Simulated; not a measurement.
# Band-structure calculation of WBr6 (part 2 of 2)

The same run, continued: WBr6 (slab, 14 atoms in the cell); DFT PBEsol, scalar-relativistic, plane waves, PAW, no spin polarisation; cutoff 420 eV, 6×6×1 k-mesh, Gaussian smearing of 0.05 eV. The structure derives from a Materials Project entry. It belongs to a series of runs on one base structure; here: bands of the relaxed slab.

Geometry of the input (Å; fractional positions):
```
6.4101  0.0000  0.0000
-3.2051  5.5513  0.0000
0.0000  0.0000  23.5943
Br 0.6629  0.6443  0.3183
Br 0.3557  0.0186  0.3183
Br 0.9814  0.3371  0.3183
W  0.6667  0.3333  0.3781
Br 0.6706  0.0227  0.4379
Br 0.9773  0.6479  0.4379
Br 0.3521  0.3294  0.4379
Br 0.3294  0.9773  0.5621
Br 0.0227  0.3521  0.5621
Br 0.6479  0.6706  0.5621
W  0.3333  0.6667  0.6219
Br 0.3371  0.3557  0.6817
Br 0.6443  0.9814  0.6817
Br 0.0186  0.6629  0.6817
```

**The program's output, continued**
```
  k-point 0: bands = ["-76.7650", "-76.7647", "-40.9016", "-40.9013", "-40.9008", "-40.9008", "-40.9005", "-40.9005", "-16.3589", "-16.1990", "-15.5232", "-15.4224", "-15.4224", "-15.4038", "-15.4038", "-15.3598", "-15.2174", "-15.2174", "-15.2109", "-15.2109", "-6.4333", "-6.2376", "-5.6373", "-5.6373", "-5.5399", "-5.5399", "-5.4586", "-5.1752", "-5.0830", "-5.0830", "-4.9602", "-4.9602", "-4.5962", "-4.5962", "-4.4319", "-4.4319", "-4.3292", "-4.2754", "-3.6637", "-3.5705", "-3.0499", "-2.8431", "-2.8056", "-2.8056", "-2.7084", "-2.4952", "-2.4952", "-2.1233", "-2.0929", "-2.0929", "-2.0184", "-2.0184", "-1.8694", "-1.8694", "-1.8034", "-1.8034", "-0.8012", "-0.5977", "-0.4060", "-0.4060", "-0.3215", "-0.3215", "2.5876", "2.5876", "2.7037", "2.7037", "4.0099", "4.3598", "4.9645", "5.4160", "5.5571", "5.6715", "5.9652", "5.9874", "6.1596", "7.0061", "7.1682", "7.1682", "7.3920", "7.4257", "7.4426", "7.4426", "7.8737", "8.0708", "8.1102", "8.1102", "8.1335", "8.1335", "8.3174", "8.3704"]
  k-point 1: bands = ["-76.7650", "-76.7647", "-40.9016", "-40.9013", "-40.9008", "-40.9008", "-40.9005", "-40.9005", "-16.3119", "-16.1602", "-15.5218", "-15.4532", "-15.4441", "-15.3987", "-15.3818", "-15.3436", "-15.2589", "-15.2499", "-15.2361", "-15.2211", "-6.4112", "-6.2274", "-5.6673", "-5.6187", "-5.5777", "-5.4885", "-5.3902", "-5.2583", "-5.1462", "-5.0843", "-5.0467", "-4.9736", "-4.6527", "-4.4835", "-4.4237", "-4.3194", "-4.2020", "-4.1368", "-3.4532", "-3.3533", "-3.0893", "-2.9348", "-2.9082", "-2.7567", "-2.5442", "-2.5042", "-2.4281", "-2.3678", "-2.3134", "-2.2874", "-2.0808", "-2.0294", "-1.9958", "-1.9555", "-1.8894", "-1.8098", "-0.6839", "-0.5214", "-0.4520", "-0.3621", "-0.3029", "-0.2665", "2.4900", "2.5624", "2.6241", "2.6847", "4.3107", "4.5720", "5.1736", "5.5673", "5.8882", "5.9047", "6.0605", "6.1568", "6.3388", "6.7221", "6.8004", "6.9524", "7.0046", "7.2267", "7.4790", "7.5112", "7.6012", "7.7637", "7.8030", "7.9356", "8.1728", "8.1995", "8.2764", "8.3404"]
  k-point 2: bands = ["-76.7650", "-76.7647", "-40.9016", "-40.9013", "-40.9008", "-40.9008", "-40.9005", "-40.9005", "-16.1919", "-16.0744", "-15.5468", "-15.4883", "-15.4667", "-15.4054", "-15.3805", "-15.3553", "-15.3270", "-15.2866", "-15.2742", "-15.2472", "-6.3569", "-6.2228", "-5.7384", "-5.6661", "-5.6294", "-5.5088", "-5.3514", "-5.1579", "-5.0709", "-5.0326", "-4.9662", "-4.8623", "-4.7358", "-4.5251", "-4.2712", "-4.2286", "-4.0955", "-4.0431", "-3.2389", "-3.1510", "-3.1178", "-3.0041", "-2.9379", "-2.9120", "-2.8098", "-2.6841", "-2.5249", "-2.4985", "-2.2586", "-2.1655", "-2.1493", "-2.0837", "-2.0033", "-1.9911", "-1.9366", "-1.9239", "-0.7103", "-0.6524", "-0.4543", "-0.3546", "-0.1712", "-0.1511", "2.4437", "2.5066", "2.6060", "2.6270", "4.9211", "5.0368", "5.4453", "5.4837", "5.9078", "6.0955", "6.2476", "6.3606", "6.4920", "6.6092", "6.7212", "6.7377", "6.9192", "6.9662", "7.1295", "7.1627", "7.2066", "7.5608", "7.6270", "7.6532", "7.7370", "7.7843", "7.8310", "8.0953"]
  k-point 7: bands = ["-76.7650", "-76.7647", "-40.9016", "-40.9013", "-40.9008", "-40.9008", "-40.9005", "-40.9005", "-16.0318", "-16.0316", "-15.5958", "-15.5086", "-15.5085", "-15.4369", "-15.3719", "-15.3714", "-15.3596", "-15.3346", "-15.2711", "-15.2709", "-6.1909", "-6.1906", "-5.8141", "-5.6768", "-5.6766", "-5.5096", "-5.1497", "-5.1474", "-5.1472", "-5.0781", "-4.9121", "-4.9120", "-4.4874", "-4.4872", "-4.3861", "-4.2161", "-4.1515", "-4.1514", "-3.1471", "-3.1030", "-3.1029", "-3.0366", "-2.9619", "-2.9617", "-2.8667", "-2.6677", "-2.4676", "-2.4675", "-2.4170", "-2.4169", "-2.1160", "-2.0876", "-2.0873", "-2.0130", "-1.7889", "-1.7886", "-0.5161", "-0.5107", "-0.5106", "-0.3447", "-0.2437", "-0.2436", "2.4952", "2.5961", "2.5965", "2.6897", "5.2506", "5.2509", "5.6400", "5.6402", "5.6928", "5.8256", "5.8260", "5.8747", "6.3998", "6.3999", "6.4182", "6.5678", "6.6354", "6.6355", "6.8330", "6.8333", "6.8558", "6.9724", "7.2742", "7.2742", "7.3533", "7.8559", "7.8560", "8.1386"]
--- Löwdin populations: 14 sites ---
  site symbol       q [e]
     0     Br      7.0951
     1     Br      7.0951
     2     Br      7.0951
     3      W     13.1898
     4     Br      7.0818
     5     Br      7.0818
     6     Br      7.0818
     7     Br      7.0817
     8     Br      7.0817
     9     Br      7.0817
    10      W     13.1898
    11     Br      7.0951
    12     Br      7.0951
    13     Br      7.0951
  spilling = 0.004993 (of n_electrons = 112.000000)
```

**File populations.tsv**
```
# site	symbol	l	j	q
# orbitals = lowdin
# n_electrons = 112.000000
# spilling = 0.004993
0	Br	0_4S	-	1.919896
0	Br	1_4P	-	5.175176
1	Br	0_4S	-	1.919896
1	Br	1_4P	-	5.175176
2	Br	0_4S	-	1.919896
2	Br	1_4P	-	5.175176
3	W	0_5S	-	1.985818
3	W	0_6S	-	0.689886
3	W	1_5P	-	5.998442
3	W	2_5D	-	4.515699
4	Br	0_4S	-	1.920457
4	Br	1_4P	-	5.161333
5	Br	0_4S	-	1.920457
5	Br	1_4P	-	5.161333
6	Br	0_4S	-	1.920457
6	Br	1_4P	-	5.161333
7	Br	0_4S	-	1.920445
7	Br	1_4P	-	5.161305
8	Br	0_4S	-	1.920445
8	Br	1_4P	-	5.161305
9	Br	0_4S	-	1.920445
9	Br	1_4P	-	5.161305
10	W	0_5S	-	1.985818
10	W	0_6S	-	0.689884
10	W	1_5P	-	5.998442
10	W	2_5D	-	4.515699
11	Br	0_4S	-	1.919904
11	Br	1_4P	-	5.175199
12	Br	0_4S	-	1.919904
12	Br	1_4P	-	5.175199
13	Br	0_4S	-	1.919904
13	Br	1_4P	-	5.175199
```

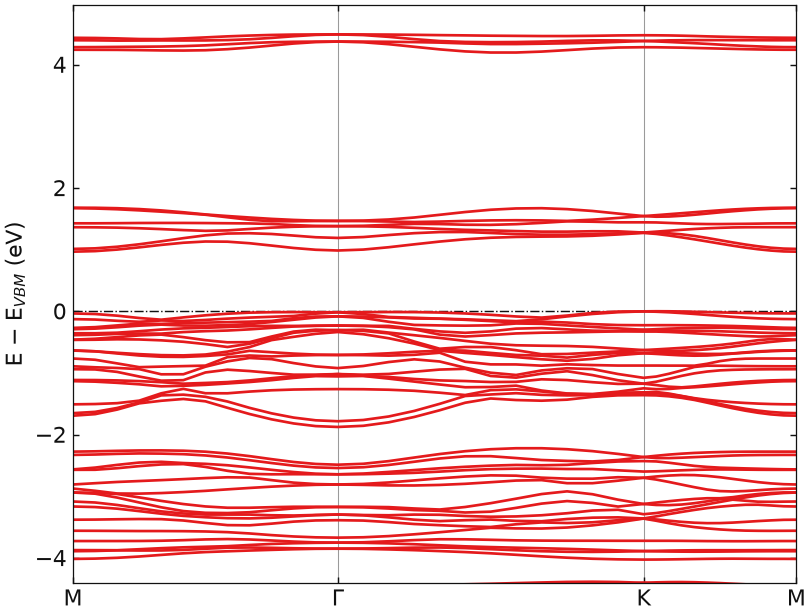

Figure 1. Band structure along M–Γ–K–M, with energies from the valence-band top. There is a gap of 0.97 eV on this path.

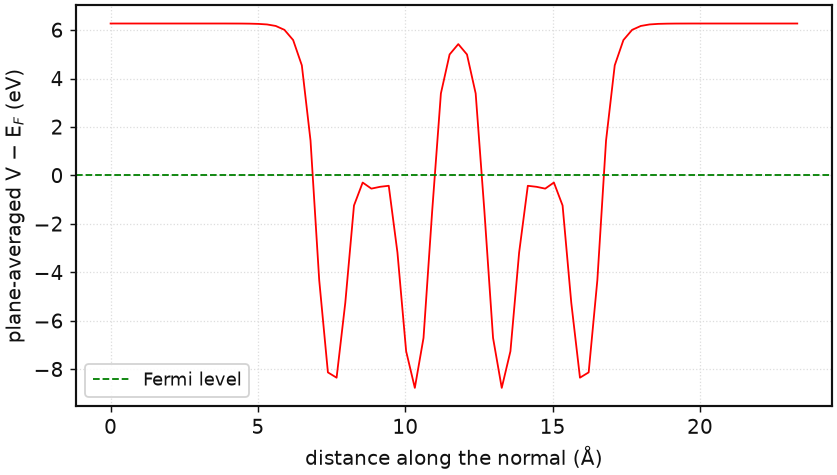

Figure 2. Plane average of the electrostatic potential energy of an electron across the cell, from the Fermi level. The vacuum level lies 6.27 eV above the Fermi level.

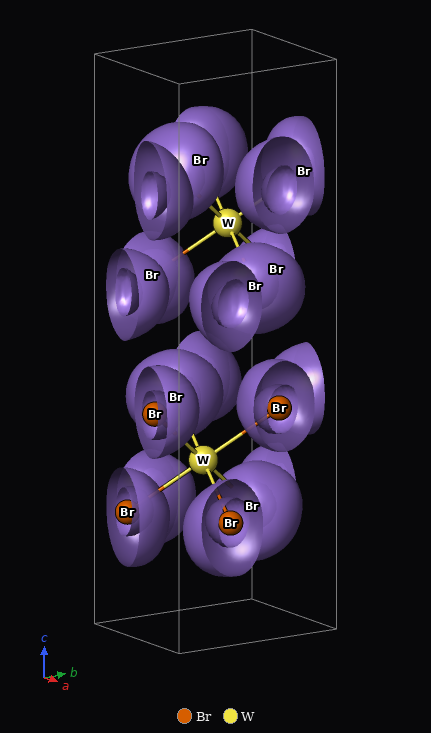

Figure 3. Isosurface of the ELF at 0.75 (purple), seen slightly off an axis. Only the valence region is drawn (cores and ρ < 0.01 e/Å³ removed). Sticks mark near contacts. Values along the shortest contacts: W–Br (2.45 Å): the ELF is about 0.50 at the midpoint. In a PAW calculation such maps are meaningful between the atoms, not at the nuclei.

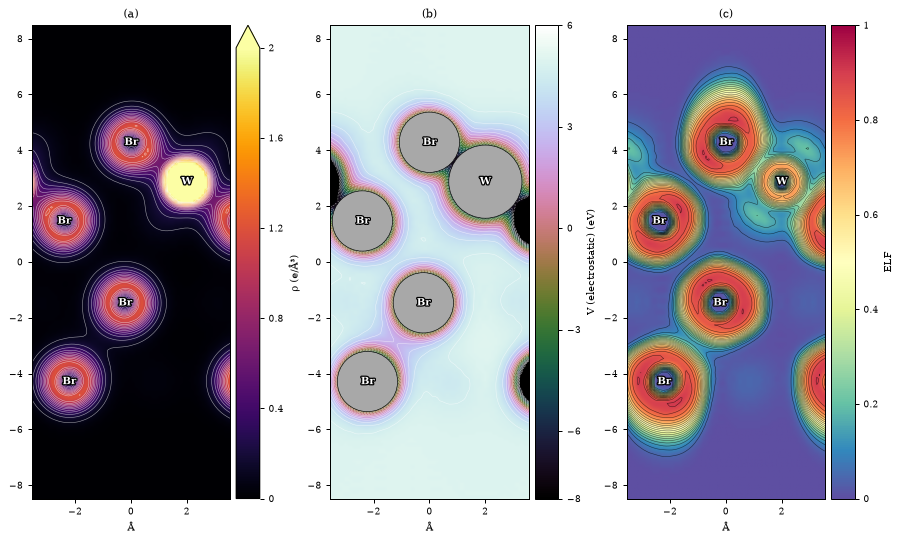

Figure 4. (a) valence charge density (pseudo); (b) electrostatic potential (local pseudopotential plus Hartree) felt by an electron; (c) ELF on the (010) plane of the calculation cell, a cut from vacuum to vacuum. Grey discs, where drawn, cover atomic cores. W–Br (2.45 Å): ρ at the midpoint is about 0.64 e/Å³; the ELF is about 0.50 at the midpoint. The density dies away to nearly zero in the vacuum. The strong features right at W lie inside the PAW spheres (semicore, d or f shells) and say nothing about bonding.

The PBEsol single point behind this (14 atoms in its input) needed 2.6 min on 4 threads of Arm Neoverse V1, with a peak memory of 3 GiB. Command: `dft run input.yaml --threads 4 --pin off --max-ram 10240MiB --backend cpu --events-out ev --progress --plain --runs-dir out`. The host was shared, and the program was a development build.
